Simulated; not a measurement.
Consider Hf.

```cif
data_structure
_symmetry_space_group_name_H-M 'P 1'
_symmetry_Int_Tables_number 1
_cell_length_a 4.3010
_cell_length_b 4.3010
_cell_length_c 4.3010
_cell_angle_alpha 90.000
_cell_angle_beta 90.000
_cell_angle_gamma 90.000
_cell_volume 79.56
loop_
_atom_site_label
_atom_site_type_symbol
_atom_site_fract_x
_atom_site_fract_y
_atom_site_fract_z
_atom_site_occupancy
Hf1 Hf 0.00000 0.00000 0.00000 1
Hf2 Hf 0.50000 0.50000 0.00000 1
Hf3 Hf 0.50000 0.00000 0.50000 1
Hf4 Hf 0.00000 0.50000 0.50000 1
```

Space group Fm-3m; computed pressure about 5 GPa in this cell.

Method: DFT LDA, scalar-relativistic, plane waves, PAW.

Question: Predict the valence pseudo-density and electron localisation function between the atoms.

Answer: Hf–Hf (3.04 Å): ρ is about 0.22 e/Å³ halfway; the ELF is about 0.25 at the midpoint (no shared electron pair shows on this line).

Question: Does the calculation make it a metal, or give it a gap?

Answer: It has no gap at the Fermi level in this calculation.

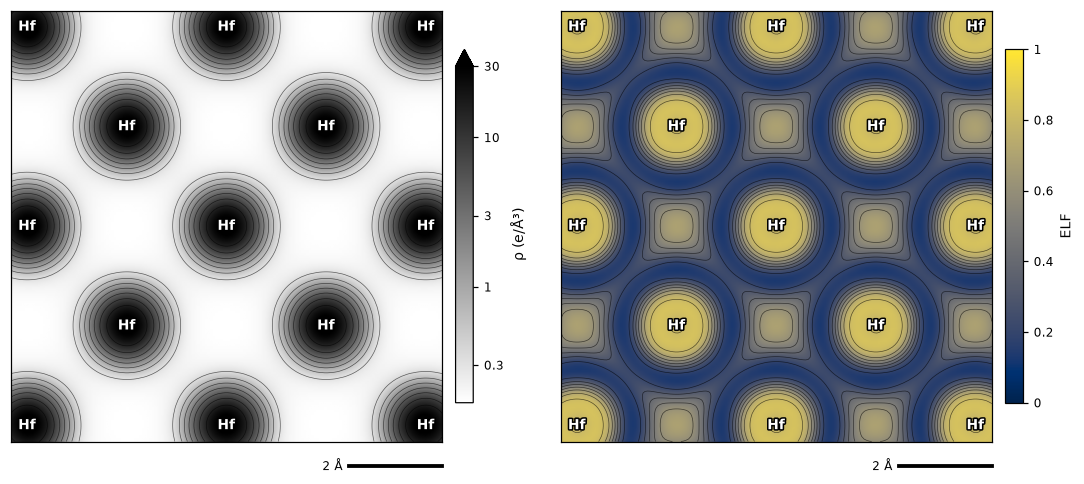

Computed valence pseudo-density and electron localisation function on the (001) plane of the conventional cell, in this order. 

Run time: the LDA single point behind this needed 5.1 s of wall time on one thread of Arm Neoverse V2, with a peak memory of 0.35 GiB. Launch command: `dft run input.yaml --threads 1 --pin off --max-ram 2048MiB --backend cpu --events-out ev --progress --plain --runs-dir out`. The host was shared, and the program was a development build.
